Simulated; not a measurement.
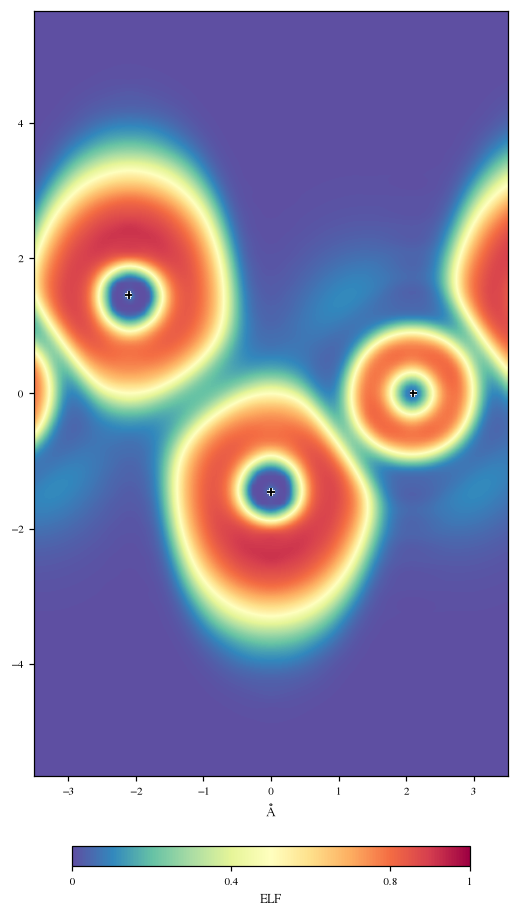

The ELF on a plane through atoms (crosses mark nuclei in the plane).

All numbers below come from DFT PBE+D3(BJ), scalar-relativistic, plane waves, PAW.

Candidates:
A. ZrS$_{2}$ (slab), a = 3.65 Å, b = 3.65 Å, c = 31.84 Å, α = 90.00°, β = 90.00°, γ = 120.00°. PAW files of the earlier set (soft_1).
B. Te$_{2}$Mo (slab), a = 3.50 Å, b = 3.50 Å, c = 24.77 Å, α = 90.00°, β = 90.00°, γ = 120.00°. A point of a scan over the structure, not its minimum; computed without spin polarisation; PAW files of the earlier set (soft_1).
C. MoS$_{2}$ (slab), a = 3.15 Å, b = 3.15 Å, c = 23.77 Å, α = 90.00°, β = 90.00°, γ = 120.00°. A point of a scan over the structure, not its minimum; computed without spin polarisation; PAW files of the earlier set (soft_1).

Question: Which candidate gave the map?

Answer: Candidate A: ZrS$_{2}$ on the (110) plane of the calculation cell, a cut from vacuum to vacuum, which holds S and Zr. Zr–S (2.56 Å): the ELF peaks at about 0.85 in the valence shell of S, 0.8 Å from its nucleus, and is about 0.40 at the midpoint.

Wall time of the runs: PBE+D3(BJ) single point (2 runs, 6 atoms), 11 to 14 s each on 1 to 2 threads of Arm Neoverse V2; PBE+D3(BJ) cell relaxation (3 atoms), 15 s on one thread of Intel Xeon 6975P-C (Granite Rapids). Each time covers all that its run computed. The hosts were shared, and the program was a development build.
